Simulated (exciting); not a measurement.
# As (P-1) in exciting: reference runs

Reference runs on As: the cell as given.

Everything below comes from runs of exciting sodium. Logs are shortened: lines on timing, memory, paths and dates and some standing lists are left out, and cuts for length are marked.

### Step 1. Starting point

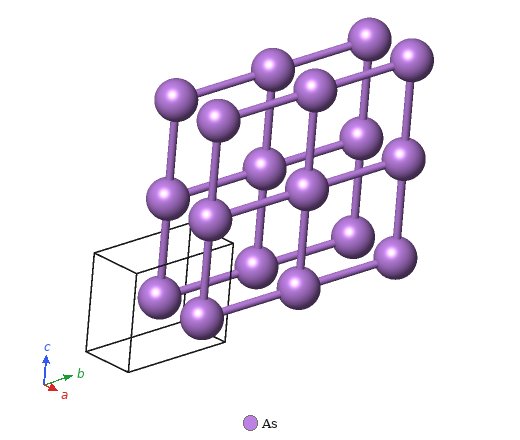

The structure, seen slightly off an axis (arsenic purple).

### Step 2. Single point, PBEsol

Contents of input.xml:

```xml
<input>
  <title>As</title>
  <structure speciespath="./" tshift="false">
    <crystal scale="1">
      <basevect>5.630401949690 -0.190137798694 0.611838441507</basevect>
      <basevect>-0.190137798694 4.881186919581 0.494889641134</basevect>
      <basevect>0.611838441507 0.494889641134 4.816065218778</basevect>
    </crystal>
    <species speciesfile="As.xml" rmt="2">
      <atom coord="0.500000000000 0.500000000000 0.500000000000"/>
    </species>
  </structure>
  <groundstate do="fromscratch" ngridk="9 10 11" rgkmax="9" gmaxvr="14" lmaxapw="10" lmaxmat="10" lmaxvr="8" xctype="GGA_PBE_SOL" stype="Fermi Dirac" swidth="0.00183747" nempty="8" ValenceRelativity="iora*" epsengy="1e-05" epspot="1e-05" maxscl="60" tforce="true" outputlevel="normal"/>
</input>
```

Potentials or basis: all-electron LAPW+lo, shipped species files, valence relativity iora*.

Run with:

```bash
$ OMP_NUM_THREADS=1 exciting_smp
```

INFO.OUT:

```text
================================================================================
EXCITING SODIUM started
[... 10 lines left out ...]

 Lattice vectors (cartesian) :
      5.6304019497     -0.1901377987      0.6118384415
     -0.1901377987      4.8811869196      0.4948896411
      0.6118384415      0.4948896411      4.8160652188

 Reciprocal lattice vectors (cartesian) :
      1.1342675447      0.0594120658     -0.1502037182
      0.0594120658      1.3038887988     -0.1415328934
     -0.1502037182     -0.1415328934      1.3382561461

 Unit cell volume                           :     128.8646488479
 Brillouin zone volume                      :       1.9248895307

 Species :    1 (As)
     parameters loaded from                 :    As.xml
     name                                   :    arsenic
     nuclear charge                         :     -33.00000000
     electronic charge                      :      33.00000000
     atomic mass                            :  136573.72190000
     muffin-tin radius                      :       2.00000000
     # of radial points in muffin-tin       :     350

     atomic positions (lattice) :
       1 :   0.50000000  0.50000000  0.50000000

 Total number of atoms per unit cell        :       1

 Spin treatment                             :    spin-unpolarised

 Number of Bravais lattice symmetries       :       2
 Number of crystal symmetries               :       2

 k-point grid                               :       9   10   11
 Total number of k-points                   :     496
 k-point set is reduced with crystal symmetries

 R^MT_min * |G+k|_max (rgkmax)              :       9.00000000
 Species with R^MT_min                      :       1 (As)
 Maximum |G+k| for APW functions            :       4.50000000
 Maximum |G| for potential and density      :      14.00000000

 G-vector grid sizes                        :      27    24    24
 Total number of G-vectors                  :    5979

 Maximum angular momentum used for
     APW functions                          :      10
     computing H and O matrix elements      :      10
     potential and density                  :       8
     inner part of muffin-tin               :       2

 Total nuclear charge                       :     -33.00000000
 Total electronic charge                    :      33.00000000
 Total core charge                          :      18.00000000
 Total valence charge                       :      15.00000000

 Number of empty states                     :       8
 Total number of valence states             :      16

 Maximum Hamiltonian size                   :     224
 Maximum number of plane-waves              :     210
 Total number of local-orbitals             :      14

 Exchange-correlation type                  :      22
     PBEsol, Phys. Rev. Lett. 100, 136406 (2008)
     Generalised gradient approximation (GGA)

 Smearing scheme                            :    Fermi-Dirac
 Smearing width                             :       0.00183747

 Using multisecant Broyden potential mixing
[... 16 lines left out ...]
+ SCF iteration number :    1                                                  +
++++++++++++++++++++++++++++++++++++++++++++++++++++++++++++++++++++++++++++++++
 Total energy                               :     -2258.80189479
 _______________________________________________________________
 Fermi energy                               :         0.29668220
 Kinetic energy                             :      2310.62473694
 Coulomb energy                             :     -4487.17958464
 Exchange energy                            :       -80.39015401
 Correlation energy                         :        -1.85689308

 DOS at Fermi energy (states/Ha/cell)       :        13.96322792

 Electron charges :
     core                                   :        18.00000000
     core leakage                           :         0.00163713
     valence                                :        15.00000000
     interstitial                           :         2.73681311
     charge in muffin-tin spheres :
                  atom     1    As          :        30.26318689
     total charge in muffin-tins            :        30.26318689
     total charge                           :        33.00000000

++++++++++++++++++++++++++++++++++++++++++++++++++++++++++++++++++++++++++++++++
+ SCF iteration number :    2                                                  +
++++++++++++++++++++++++++++++++++++++++++++++++++++++++++++++++++++++++++++++++
 Total energy                               :     -2259.09462386
 _______________________________________________________________
 Fermi energy                               :         0.29537554
 Kinetic energy                             :      2310.42759946
 Coulomb energy                             :     -4487.26852101
 Exchange energy                            :       -80.39678429
 Correlation energy                         :        -1.85691803

 DOS at Fermi energy (states/Ha/cell)       :        14.53040290

 Electron charges :
     core                                   :        18.00000000
     core leakage                           :         0.00163072
     valence                                :        15.00000000
     interstitial                           :         2.73357773
     charge in muffin-tin spheres :
                  atom     1    As          :        30.26642227
     total charge in muffin-tins            :        30.26642227
     total charge                           :        33.00000000

 RMS change in effective potential (target) :  0.199886E-01  ( 0.100000E-04)
 Absolute change in total energy   (target) :  0.292729      ( 0.100000E-04)
 Charge distance                   (target) :  0.495646E-03  ( 0.100000E-04)
 Abs. change in max-nonIBS-force   (target) :   0.00000      ( 0.500000E-04)

++++++++++++++++++++++++++++++++++++++++++++++++++++++++++++++++++++++++++++++++
+ SCF iteration number :    3                                                  +
++++++++++++++++++++++++++++++++++++++++++++++++++++++++++++++++++++++++++++++++
 Total energy                               :     -2259.31598350
 _______________________________________________________________
 Fermi energy                               :         0.29438682
 Kinetic energy                             :      2310.30186187
 Coulomb energy                             :     -4487.35791325
 Exchange energy                            :       -80.40298391
 Correlation energy                         :        -1.85694821

 DOS at Fermi energy (states/Ha/cell)       :        14.98781378

 Electron charges :
     core                                   :        18.00000000
     core leakage                           :         0.00162671
     valence                                :        15.00000000
     interstitial                           :         2.73132900
     charge in muffin-tin spheres :
                  atom     1    As          :        30.26867100
     total charge in muffin-tins            :        30.26867100
     total charge                           :        33.00000000
[... 213 lines left out ...]
 DOS at Fermi energy (states/Ha/cell)       :        15.75200454

 Electron charges :
     core                                   :        18.00000000
     core leakage                           :         0.00162252
     valence                                :        15.00000000
     interstitial                           :         2.72763387
     charge in muffin-tin spheres :
                  atom     1    As          :        30.27236613
     total charge in muffin-tins            :        30.27236613
     total charge                           :        33.00000000

 RMS change in effective potential (target) :  0.543904E-08  ( 0.100000E-04)
 Absolute change in total energy   (target) :  0.803569E-06  ( 0.100000E-04)
 Charge distance                   (target) :  0.748520E-08  ( 0.100000E-04)
 Abs. change in max-nonIBS-force   (target) :   0.00000      ( 0.500000E-04)

++++++++++++++++++++++++++++++++++++++++++++++++++++++++++++++++++++++++++++++++
+ SCF iteration number :   12                                                  +
++++++++++++++++++++++++++++++++++++++++++++++++++++++++++++++++++++++++++++++++
 Total energy                               :     -2259.50029411
 _______________________________________________________________
 Fermi energy                               :         0.29212869
 Kinetic energy                             :      2310.10193172
 Coulomb energy                             :     -4487.34003705
 Exchange energy                            :       -80.40527622
 Correlation energy                         :        -1.85691256

 DOS at Fermi energy (states/Ha/cell)       :        15.75200164

 Electron charges :
     core                                   :        18.00000000
     core leakage                           :         0.00162252
     valence                                :        15.00000000
     interstitial                           :         2.72763381
     charge in muffin-tin spheres :
                  atom     1    As          :        30.27236619
     total charge in muffin-tins            :        30.27236619
     total charge                           :        33.00000000

 RMS change in effective potential (target) :  0.669358E-08  ( 0.100000E-04)
 Absolute change in total energy   (target) :  0.737585E-06  ( 0.100000E-04)
 Charge distance                   (target) :  0.488566E-08  ( 0.100000E-04)
 Abs. change in max-nonIBS-force   (target) :   0.00000      ( 0.500000E-04)

++++++++++++++++++++++++++++++++++++++++++++++++++++++++++++++++++++++++++++++++
| Convergency criteria checked for the last 2 iterations                       +
| Convergence targets achieved. Performing final SCF iteration                 +
++++++++++++++++++++++++++++++++++++++++++++++++++++++++++++++++++++++++++++++++
 Total energy                               :     -2259.50029330
 _______________________________________________________________
 Fermi energy                               :         0.29212867
 Kinetic energy                             :      2310.10193197
 Coulomb energy                             :     -4487.34003653
 Exchange energy                            :       -80.40527618
 Correlation energy                         :        -1.85691257

 DOS at Fermi energy (states/Ha/cell)       :        15.75200374

 Electron charges :
     core                                   :        18.00000000
     core leakage                           :         0.00162252
     valence                                :        15.00000000
     interstitial                           :         2.72763387
     charge in muffin-tin spheres :
                  atom     1    As          :        30.27236613
     total charge in muffin-tins            :        30.27236613
     total charge                           :        33.00000000

++++++++++++++++++++++++++++++++++++++++++++++++++++++++++++++++++++++++++++++++
+ Self-consistent loop stopped                                                 +
++++++++++++++++++++++++++++++++++++++++++++++++++++++++++++++++++++++++++++++++
 STATE.OUT is written

--------------------------------------------------------------------------------
- Writing atomic positions and forces                                          -
--------------------------------------------------------------------------------

 Atomic positions (lattice) :
 atom     1  As  :     0.50000000    0.50000000    0.50000000

 Total atomic forces including IBS (cartesian) :
 atom     1  As  :     0.00000000    0.00000000    0.00000000

 Atomic force components including IBS (cartesian) :
 atom     1  As  :     0.00000000    0.00000000    0.00000000   HF force
                 :     0.00000000    0.00000000    0.00000000   core correction
                 :     0.00000000    0.00000000    0.00000000   IBS correction

********************************************************************************
* Groundstate module stopped                                                   *
********************************************************************************

--------------------------------------------------------------------------------
- CAUTION! Warnings have been written in file WARNING.OUT !                    -
--------------------------------------------------------------------------------
================================================================================
| EXCITING SODIUM stopped                                                      =
================================================================================
```

It took 6.3 min on 1 thread of Arm Neoverse N1, shared host; peak memory 0.1 GiB.

What came out:

| Item | Value |
| --- | --- |
| Free energy | -61484.1399 eV |
| Band gap on the k mesh | none (metal or under the smearing width) |
| All electrons inside the program's atomic spheres | As 30.27 (radii As 2.0 bohr) |

Caveat: the log's total energy holds no entropy term; the free energy is that total less TS from the occupations.
